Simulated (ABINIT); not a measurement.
Electronic-structure run, with input and output: InGaP₂ (part 1 of 3)

- system: InGaP₂ (4 atoms in the cell)
- method: Kohn-Sham DFT of a periodic cell, TB-mBJ, JTH PAW LDA v2.0, no spin polarisation (ABINIT 10.8.3)

The structure derives from a Materials Project entry.

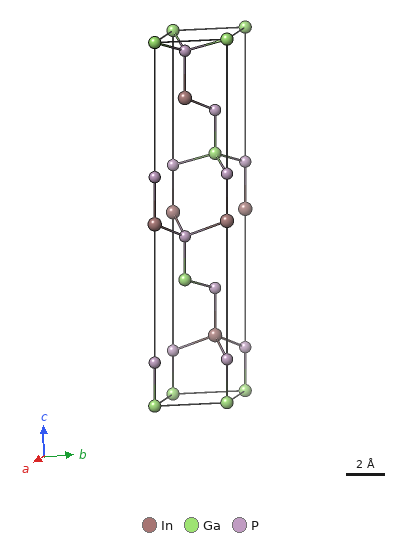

**Figure 1.** The structure (ball-and-stick view of the cell 3 times as large as that of the calculation, set on its symmetry axes, seen slightly off an axis). An atom can appear more than once, as a periodic image.

Key numbers:

```csv
quantity,value
outcome,converged
space group (tolerance 0.01 Å),R3m (160)
electrons treated,36
Fermi energy,5.451 eV
gap on the k-point mesh,1.49 eV
gap on the band path,1.49 eV
hardware,"1 thread of Arm Neoverse V2, 24 GiB of memory available, shared host"
```

The input:
```
# Datasets: ground state, then fixed potential
ndtset 2

# Pseudopotentials
pp_dirpath "./"
pseudos "In.LDA_PW-JTH.xml, Ga.LDA_PW-JTH.xml, P.LDA_PW-JTH.xml"

# Structure
acell 3*1.0 Angstrom
rprim
     2.0273717651     1.1705036343     6.6343427726
    -2.0273717651     1.1705036343     6.6343427726
     0.0000000000    -2.3410072687     6.6343427726
ntypat 3
znucl 49 31 15
natom 4
typat 1 2 3 3
xred
     0.4997530000     0.4997530000     0.4997530000
     0.9997810000     0.9997810000     0.9997810000
     0.3700420000     0.3700420000     0.3700420000
     0.8804250000     0.8804250000     0.8804250000

# Plane-wave basis
ecut 26.0
pawecutdg 48.0

# Exchange and correlation
ixc -208012
usekden 1
pawxcdev 0

# Bands and occupations
occopt 3
tsmear 0.05 eV

# SCF cycle
nstep 100
diemix 0.3
optforces 0
optstress 0

# Output
iomode 3
prtwf 0
prteig 0
prtebands 0
prtden1 1
prtkden1 1

# Dataset 1
kptopt1 1
ngkpt1 4 4 4
nshiftk1 1
shiftk1 0.0 0.0 0.0
nband1 22
tolvrs1 1.0e-7

# Dataset 2: bands along G-L-B1
iscf2 -2
getden2 1
getkden2 1
nband2 28
nbdbuf2 4
tolwfr2 1.0e-11
kptopt2 -2
ndivsm2 6
prteig2 1
prtvol2 -3
kptbounds2
     0.0000000000     0.0000000000     0.0000000000
     0.5000000000     0.0000000000     0.0000000000
     0.5000000000     0.1874185951    -0.1874185951
```

Launched with:
```bash
abinit run.abi > log 2>&1
```

What the program printed:
```
.Version 10.8.3 of ABINIT
 DATASET    1 : space group R3 m (#160); Bravais hR (rhombohedral)
================================================================================
 Values of the parameters that define the memory need for DATASET  1.
     intxc =       0    ionmov =       0      iscf =       7    lmnmax =      18
     lnmax =       6     mgfft =      64  mpssoang =       3    mqgrid =    3001
     natom =       4  nloc_mem =       2    nspden =       1   nspinor =       1
    nsppol =       1      nsym =       6    n1xccc =       1    ntypat =       3
    occopt =       3   xclevel =       2
       mpw =        4043          nfft =      262144          nkpt =          13
 PAW method is used; the additional fine FFT grid is defined by:
   mgfftf=        90    nfftf =    729000
================================================================================
================================================================================

 DATASET    2 : space group R3 m (#160); Bravais hR (rhombohedral)
================================================================================
 Values of the parameters that define the memory need for DATASET  2.
     intxc =       0    ionmov =       0      iscf =      -2    lmnmax =      18
     lnmax =       6     mgfft =      64  mpssoang =       3    mqgrid =    3001
     natom =       4  nloc_mem =       2    nspden =       1   nspinor =       1
    nsppol =       1      nsym =       6    n1xccc =       1    ntypat =       3
    occopt =       3   xclevel =       2
       mpw =        4055          nfft =      262144          nkpt =          16
 PAW method is used; the additional fine FFT grid is defined by:
   mgfftf=        90    nfftf =    729000
================================================================================
================================================================================

--------------------------------------------------------------------------------
------------- Echo of variables that govern the present computation ------------
--------------------------------------------------------------------------------
 -outvars: echo values of preprocessed input variables --------
            acell      1.8897261259E+00  1.8897261259E+00  1.8897261259E+00 Bohr
              amu      1.14820000E+02  6.97230000E+01  3.09737620E+01
           diemix      3.00000000E-01
             ecut      2.60000000E+01 Hartree
           getden1          0
           getden2          1
          getkden1          0
          getkden2          1
             iscf1          7
             iscf2         -2
              ixc     -208012
           jdtset        1    2
           kptopt1          1
           kptopt2         -2
         kptrlatt        4    0    0      0    4    0      0    0    4
          kptrlen1     3.06494191E+01
          kptrlen2     3.00000000E+01
            natom           4
            nband1         22
            nband2         28
           nbdbuf1          0
           nbdbuf2          4
           ndtset           2
           ndivsm1          0
           ndivsm2          6
            ngfft          64      64      64
          ngfftdg          90      90      90
             nkpt1         13
             nkpt2         16
            nstep         100
             nsym           6
           ntypat           3
           occopt           3
        optforces           0
        optstress           0
        pawecutdg      4.80000000E+01 Hartree
         pawxcdev           0
        prtebands           0
           prteig1          0
           prteig2          1
          prtkden           1
           prtvol1          0
           prtvol2         -3
            prtwf           0
            rprim      2.0273717651E+00  1.1705036343E+00  6.6343427726E+00
                      -2.0273717651E+00  1.1705036343E+00  6.6343427726E+00
                       0.0000000000E+00 -2.3410072687E+00  6.6343427726E+00
           shiftk1     0.00000000E+00  0.00000000E+00  0.00000000E+00
           shiftk2     5.00000000E-01  5.00000000E-01  5.00000000E-01
          spgroup         160
           tolvrs1     1.00000000E-07
           tolvrs2     0.00000000E+00
           tolwfr1     0.00000000E+00
           tolwfr2     1.00000000E-11
           tsmear      1.83746611E-03 Hartree
            typat      1  2  3  3
          usekden           1
           useylm           1
           xangst     -3.6710386380E-17 -4.9975352666E-11  9.9465981109E+00
                       2.9142482620E-17 -9.9978653823E-11  1.9898669555E+01
                       1.5583565946E-16 -3.7004195502E-11  7.3649564048E+00
                      -3.1892494081E-16 -8.8042618587E-11  1.7523123707E+01
            xcart     -6.9372576234E-17 -9.4439729585E-11  1.8796346314E+01
                       5.5071310781E-17 -1.8893227416E-10  3.7603035728E+01
                       2.9448671703E-16 -6.9927795007E-11  1.3917750534E+01
                      -6.0268079286E-16 -1.6637643654E-10  3.3113904676E+01
             xred      4.9975300000E-01  4.9975300000E-01  4.9975300000E-01
                       9.9978100000E-01  9.9978100000E-01  9.9978100000E-01
                       3.7004200000E-01  3.7004200000E-01  3.7004200000E-01
                       8.8042500000E-01  8.8042500000E-01  8.8042500000E-01
            znucl       49.00000   31.00000   15.00000

================================================================================

 chkinp: Checking input parameters for consistency, jdtset=   1.

 chkinp: Checking input parameters for consistency, jdtset=   2.

================================================================================
== DATASET  1 ==================================================================

--- !DatasetInfo
iteration_state: {dtset: 1, }
dimensions: {natom: 4, nkpt: 13, mband: 22, nsppol: 1, nspinor: 1, nspden: 1, mpw: 4043, }
cutoff_energies: {ecut:  26.0, pawecutdg:  48.0, }
electrons: {nelect:   3.60000000E+01, charge:   0.00000000E+00, occopt:   3.00000000E+00, tsmear:   1.83746611E-03, }
meta: {optdriver: 0, ionmov: 0, optcell: 0, iscf: 7, paral_kgb: 0, }
...

 Real(R)+Recip(G) space primitive vectors, cartesian coordinates (Bohr,Bohr^-1):
 R(1)=  3.8311774  2.2119313 12.5370909  G(1)=  0.1305082  0.0753489  0.0265878
 R(2)= -3.8311774  2.2119313 12.5370909  G(2)= -0.1305082  0.0753489  0.0265878
 R(3)=  0.0000000 -4.4238626 12.5370909  G(3)=  0.0000000 -0.1506979  0.0265878
 Unit cell volume ucvol=  6.3745850E+02 bohr^3
 Angles (23,13,12)=  3.34972343E+01  3.34972343E+01  3.34972343E+01 degrees

 Coarse grid specifications (used for wave-functions):

 getcut: wavevector=  0.0000  0.0000  0.0000  ngfft=  64  64  64
         ecut(hartree)=     26.000   => boxcut(ratio)=   2.09770

 Fine grid specifications (used for densities):

 getcut: wavevector=  0.0000  0.0000  0.0000  ngfft=  90  90  90
         ecut(hartree)=     48.000   => boxcut(ratio)=   2.17113

--- Pseudopotential description ------------------------------------------------
- pspini: atom type   1  psp file is ./In.LDA_PW-JTH.xml
 Pseudopotential format is: paw10
 basis_size (lnmax)=  6 (lmn_size= 18), orbitals=   0   0   1   1   2   2
 Spheres core radius: rc_sph= 2.50644782
 Shapefunction is BESSEL type: shapef(r,l)=aa(1,l)*jl(q(1,l)*r)+aa(2,l)*jl(q(2,l)*r)
 Radius for shape functions =  1.40569481
 Compensation charge density is not taken into account in XC energy/potential

- pspini: atom type   2  psp file is ./Ga.LDA_PW-JTH.xml
 Pseudopotential format is: paw10
 basis_size (lnmax)=  6 (lmn_size= 18), orbitals=   0   0   1   1   2   2
 Spheres core radius: rc_sph= 2.10359248
 Shapefunction is BESSEL type: shapef(r,l)=aa(1,l)*jl(q(1,l)*r)+aa(2,l)*jl(q(2,l)*r)
 Radius for shape functions =  1.80829011
 Compensation charge density is not taken into account in XC energy/potential

- pspini: atom type   3  psp file is ./P.LDA_PW-JTH.xml
 Pseudopotential format is: paw10
 basis_size (lnmax)=  4 (lmn_size=  8), orbitals=   0   0   1   1
 Spheres core radius: rc_sph= 1.60765221
 Shapefunction is SIN type: shapef(r)=[sin(pi*r/rshp)/(pi*r/rshp)]**2
 Radius for shape functions =  1.60765221
 Compensation charge density is not taken into account in XC energy/potential

   1.68945559E+03                                ecore*ucvol(ha*bohr**3)
--------------------------------------------------------------------------------

================================================================================

--- !BeginCycle
iteration_state: {dtset: 1, }
solver: {iscf: 7, nstep: 100, nline: 4, wfoptalg: 10, }
tolerances: {tolvrs: 1.00E-07, }
...

     iter   Etot(hartree)      deltaE(h)  residm     vres2
 ETOT  1  -105.65824395115    -1.057E+02 1.499E+00 7.868E+04
 ETOT  2  -92.766296928380     1.289E+01 4.182E-01 9.242E+05
 ETOT  3  -115.06706288741    -2.230E+01 1.714E-01 1.821E+05
 ETOT  4  -119.19969189495    -4.133E+00 2.339E+00 7.459E+03
 ETOT  5  -118.99720097345     2.025E-01 1.964E+00 1.497E+04
 ETOT  6  -118.78327657704     2.139E-01 7.669E-02 1.833E+04
 ETOT  7  -118.60067420718     1.826E-01 1.786E-02 1.976E+04
 ETOT  8  -118.76201269734    -1.613E-01 4.466E-03 1.922E+04
 ETOT  9  -119.10442144218    -3.424E-01 1.007E-02 1.741E+04
 ETOT 10  -119.58405102854    -4.796E-01 8.560E-03 1.385E+04
 ETOT 11  -119.28765292174     2.964E-01 3.951E-03 1.456E+04
 ETOT 12  -120.29903527119    -1.011E+00 1.069E-02 9.429E+02
 ETOT 13  -120.25401948113     4.502E-02 8.849E-04 8.110E+02
 ETOT 14  -120.43353180155    -1.795E-01 1.344E-03 3.957E+02
 ETOT 15  -120.38616892964     4.736E-02 3.102E-04 2.538E+02
 ETOT 16  -120.47123354730    -8.506E-02 4.837E-04 2.003E+02
 ETOT 17  -120.35759610708     1.136E-01 8.112E-04 1.734E+02
 ETOT 18  -120.38117948136    -2.358E-02 3.087E-04 1.603E+01
 ETOT 19  -120.48194618569    -1.008E-01 8.376E-04 4.437E+01
 ETOT 20  -120.52354437038    -4.160E-02 1.944E-03 6.565E+01
 ETOT 21  -120.48284754032     4.070E-02 8.004E-05 9.588E+01
 ETOT 22  -120.58610748903    -1.033E-01 1.039E-03 6.292E+01
 ETOT 23  -120.50908754423     7.702E-02 1.178E-03 1.000E+01
 ETOT 24  -120.43941805882     6.967E-02 3.649E-03 8.893E+00
 ETOT 25  -120.40143408719     3.798E-02 1.192E-04 1.166E+01
 ETOT 26  -120.40218888223    -7.548E-04 3.392E-05 8.719E+00
 ETOT 27  -120.41123502562    -9.046E-03 9.184E-06 6.500E+00
 ETOT 28  -120.41458102273    -3.346E-03 8.318E-06 5.453E+00
 ETOT 29  -120.42390133805    -9.320E-03 6.633E-06 2.975E+00
 ETOT 30  -120.44840607215    -2.450E-02 5.168E-05 1.791E+00
 ETOT 31  -120.46771772255    -1.931E-02 3.357E-05 4.847E+00
 ETOT 32  -120.45565066629     1.207E-02 3.236E-05 4.532E-01
 ETOT 33  -120.44770255226     7.948E-03 1.168E-05 3.771E-02
 ETOT 34  -120.45299758268    -5.295E-03 6.528E-06 2.019E-01
 ETOT 35  -120.44911353175     3.884E-03 4.800E-05 1.185E-02
 ETOT 36  -120.44817477241     9.388E-04 3.859E-06 2.960E-03
 ETOT 37  -120.44841472383    -2.400E-04 1.581E-05 2.141E-03
 ETOT 38  -120.44782023344     5.945E-04 3.649E-06 2.600E-03
 ETOT 39  -120.44813513103    -3.149E-04 3.480E-05 2.892E-04
 ETOT 40  -120.44812861769     6.513E-06 3.520E-06 2.299E-04
 ETOT 41  -120.44826361658    -1.350E-04 2.406E-05 2.229E-04
 ETOT 42  -120.44816179496     1.018E-04 3.648E-06 3.924E-05
 ETOT 43  -120.44812932738     3.247E-05 3.122E-05 1.831E-05
 ETOT 44  -120.44816096552    -3.164E-05 3.848E-06 3.218E-06
 ETOT 45  -120.44820379639    -4.283E-05 2.882E-05 6.327E-06
 ETOT 46  -120.44819611924     7.677E-06 3.977E-06 2.536E-06
 ETOT 47  -120.44818725626     8.863E-06 2.420E-05 5.374E-07
 ETOT 48  -120.44816382114     2.344E-05 4.019E-06 2.240E-06
 ETOT 49  -120.44816977008    -5.949E-06 2.523E-05 5.644E-07
 ETOT 50  -120.44817718105    -7.411E-06 3.956E-06 2.654E-08

 At SCF step   50       vres2   =  2.65E-08 < tolvrs=  1.00E-07 =>converged.

Result for kinetic energy density :

--------------------------------------------------------------------------------
 Total kinetic energy density [Ha/Bohr^3]
)     Maximum=    1.1049E+00  at reduced coord.    0.4333    0.4667    0.5667
)     Minimum=    8.5065E-04  at reduced coord.    0.7556    0.7556    0.7444
   Integrated=    2.3882E+01
--------------------------------------------------------------------------------
```
